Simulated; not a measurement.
# Sr₂NCl: 8 runs along one coordinate

System: Sr₂NCl (R-3m, 4 atoms in the cell).
Method: DFT r2SCAN, scalar-relativistic, plane waves, PAW, no spin polarisation.

The 8 runs differ only in the geometry, by a strain of the cell at fixed fractional positions. Against run 5, the strain is εzz = η. The structure derives from an entry of the Crystallography Open Database.

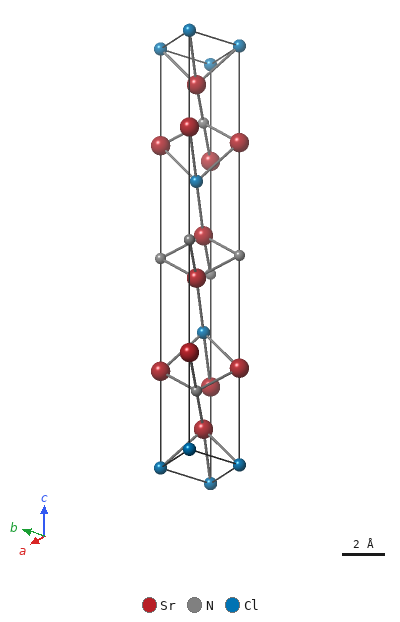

Figure 1. The structure of run 5 (ball-and-stick view of the cell 3 times as large as that of the calculation, set on its symmetry axes, seen at an oblique angle). An atom can appear more than once, as a periodic image.

**Input of run 5**
```yaml
crystal:
  lattice:
    - [1.9442986176, 1.1225413302, 7.035559]
    - [-1.9442986176, 1.1225413302, 7.035559]
    - [0.0, -2.2450826605, 7.035559]
  atoms:
    - { symbol: Sr, position: [0.2308, 0.2308, 0.2308] }
    - { symbol: Sr, position: [0.7692, 0.7692, 0.7692] }
    - { symbol: "N", position: [0.5, 0.5, 0.5] }
    - { symbol: Cl, position: [0.0, 0.0, 0.0] }
basis:
  ecutwfc: 500
kpoints:
  mp_grid: { grid: [12, 12, 12] }
hamiltonian:
  xc: r2scan
scf:
  occupations: { method: gaussian, width: 0.05 }
output:
  forces: true
  stress: true
  eigenvalues: true
```

Command:
```bash
dft run input.yaml --threads 1 --pin off --max-ram 2560MiB --backend cpu --events-out ev --progress --plain --runs-dir out
```

Lattice vectors (Å) and fractional positions of run 5:
```
   1.944299    1.122541    7.035559
  -1.944299    1.122541    7.035559
   0.000000   -2.245083    7.035559
Sr  0.230800  0.230800  0.230800
Sr  0.769200  0.769200  0.769200
N   0.500000  0.500000  0.500000
Cl  0.000000  0.000000  0.000000
```

Run 6 differs from it as follows:
```diff
-    - [1.9442986176, 1.1225413302, 7.035559]
-    - [-1.9442986176, 1.1225413302, 7.035559]
-    - [0.0, -2.2450826605, 7.035559]
+    - [1.9442986176, 1.1225413302, 7.0703885]
+    - [-1.9442986176, 1.1225413302, 7.0703885]
+    - [0.0, -2.2450826605, 7.0703885]
```

**Results, with one run withheld**

```csv
run,strain parameter η (%),"free energy per atom, from the lowest run given (meV)",pressure (GPa),gap on the mesh (eV)
1,−2.9703,5.62,1.68,2.10
2,−1.9802,2.16,1.02,2.13
3,−1.4851,1.04,0.71,2.14
4,−0.4950,0.00,0.10,2.15
5,0.0000,0.07,−0.20,2.15
6,0.4950,?,?,?
7,0.7426,0.91,−0.63,2.15
8,0.9901,1.38,−0.77,2.15
```

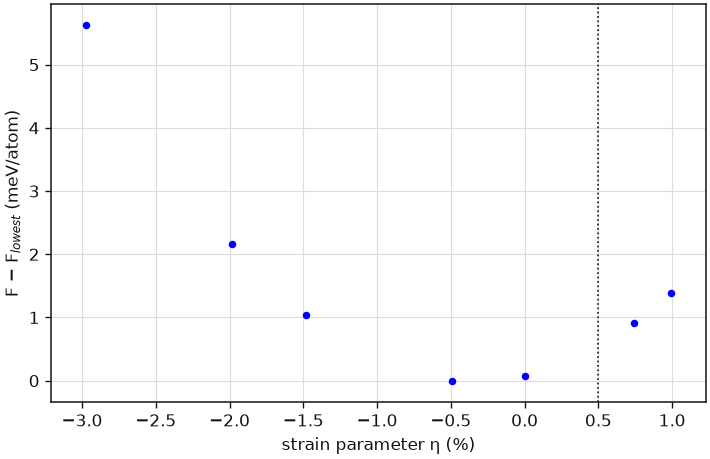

Figure 2. Free energy per atom of the runs given; the dotted line marks run 6.

What should run 6 give?

A cubic polynomial in the coordinate, fitted to the 7 runs given, misses them by under 0.01 meV per atom. With x = η + 0.7426, it reads F = 0.11066 − 0.64939 x + 0.80691 x² − 0.0052666 x³ (meV per atom). At run 6 it gives 0.53 meV per atom, and the run itself gives 0.53. The fit has its minimum at η = −0.3386 %. The gap on the mesh goes, without turning, from 2.10 eV in run 1 to 2.15 eV in run 8; run 6 has 2.15 eV. These are gaps of this functional on this mesh, which can miss the band edges; they aren't the measured gap.

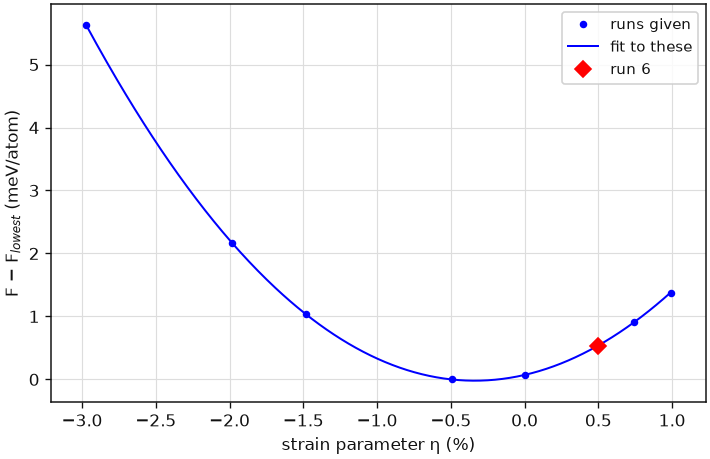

Figure 3. The fit and the withheld run.

**Output, shortened to warnings, some set-up lines, iterations and results (run 6)**
```
Basis set: ecut = 500 eV, 2341 PW (Γ), FFT grids on a1−a3, a2−a3, a3, exchange–correlation on 120×120×240 points (64 copies of the dense FFT grid, shifted against one another)
Symmetry: 12 space group operations
k-points: 189 of 1728
Initial density: superposition of atomic densities (neutral atoms: chi_scale 0, normalization atom), corrected by the library's trained network
[...]
SCF iter   1: F=—  HF=-8585.166467 eV  |F-HF|=—  |Δ(HF+E_count)|=         —  Δρ=6.32e-3  dr2=6.21e-2  dr2_τ=7.46e-2  ethr=1.77e-3  ⟨swp⟩=9.3  Hψ=26249  notcnv=0
SCF iter   2: F=—  HF=-8585.289192 eV  |F-HF|=—  |Δ(HF+E_count)|=   1.23e-1  Δρ=4.28e-3  dr2=7.88e-3  dr2_τ=2.97e-3  ethr=1.94e-4  ⟨swp⟩=3.1  Hψ=8988  notcnv=0
SCF iter   3: F=—  HF=-8585.289802 eV  |F-HF|=—  |Δ(HF+E_count)|=   6.10e-4  Δρ=1.86e-3  dr2=2.28e-3  dr2_τ=1.95e-4  ethr=2.46e-5  ⟨swp⟩=2.0  Hψ=5485  notcnv=0
SCF iter   4: F=—  HF=-8585.289619 eV  |F-HF|=—  |Δ(HF+E_count)|=   1.83e-4  Δρ=7.70e-4  dr2=2.93e-4  dr2_τ=3.15e-5  ethr=7.12e-6  ⟨swp⟩=2.1  Hψ=4371  notcnv=0
SCF iter   5: F=—  HF=-8585.289570 eV  |F-HF|=—  |Δ(HF+E_count)|=   4.84e-5  Δρ=1.96e-4  dr2=2.28e-5  dr2_τ=1.82e-6  ethr=9.15e-7  ⟨swp⟩=2.1  Hψ=6264  notcnv=0
SCF iter   6: F=—  HF=-8585.289566 eV  |F-HF|=—  |Δ(HF+E_count)|=   4.62e-6  Δρ=3.08e-5  dr2=6.31e-7  dr2_τ=6.50e-8  ethr=7.12e-8  ⟨swp⟩=2.0  Hψ=6167  notcnv=0
SCF iter   7: F=-8585.289566 eV  HF=-8585.289566 eV  |F-HF|=5.43e-9  |Δ(HF+E_count)|=   5.27e-8  Δρ=5.80e-6  dr2=3.14e-8  dr2_τ=5.45e-9  ethr=3.13e-10  ⟨swp⟩=7.1  Hψ=21607  …
SCF 1 converged in 7 iterations: F = -8585.289566 eV  dr2 = 3.14e-8
SCF converged after 7 iterations
Free energy (F): -8585.289566 eV
Harris-Foulkes:  -8585.289566 eV  (|F-HF|=5.43e-9)
Internal energy: -8585.289566 eV  (E = F + TS)
E sigma→0 (E₀):  -8585.289566 eV
Fermi energy:    8.516612 eV
--- Per-component energies (eV) ---
  E_band       = -190.340328
  E_kinetic    = 783.491863
  E_local      = -1688.485100  (includes V_loc(G=0)·N_el)
  E_nonlocal   = 475.610050
  E_hartree    = 441.250706
  E_xc         = -493.063615
  E_vxc        = -577.658655  (∫ρ·V_xc dr)
  E_paw        = -6225.751605  (= ΣΔE_a)
  E_vpaw       = -96.767704  (= ΣTr[D̂ρ^β])
  E_aug_tail   = 0.000052  (compensation charges beyond the density's cutoff)
  E_vtau       = 30.966086  (kinetic-family band-sum trace: ∫τ·v_τ [+ j·A + Jᵃ·Aᵃ] dr)
  E_ewald      = -1877.883872
  E_core_change = -0.458044  (= ΣΔE_core)
  E_smearing   = -0.000000  (= −TS)
  E_closure    = -0.000000  (closes the sum)
  Σ components = -8585.289566   (vs F -8585.289566, Δ=0.00e0)
--- Forces (eV/Å), atoms counted from 1 ---
  atom   1  Sr    -0.00000000     0.00000000    -0.21180387
  atom   2  Sr     0.00000000    -0.00000000     0.21180387
  atom   3  N     -0.00000000     0.00000000     0.00000000
  atom   4  Cl    -0.00000000     0.00000000    -0.00000000
  max |Σ_I F_I| component: 5.55e-17 eV/Å
--- Stress (GPa, compression-positive) ---
       -0.272901       0.000000       0.000000
        0.000000      -0.272901       0.000000
        0.000000       0.000000      -0.920263
  P = ⅓ Tr σ = -0.4887 GPa (-4.887 kbar)
```

Timing: 8 timed runs behind this (r2SCAN single point; inputs of 4 atoms) took 46 to 49 s of wall time each (median 48 s), on one thread of Arm Neoverse V1. The hosts were shared, and the program was a development build.
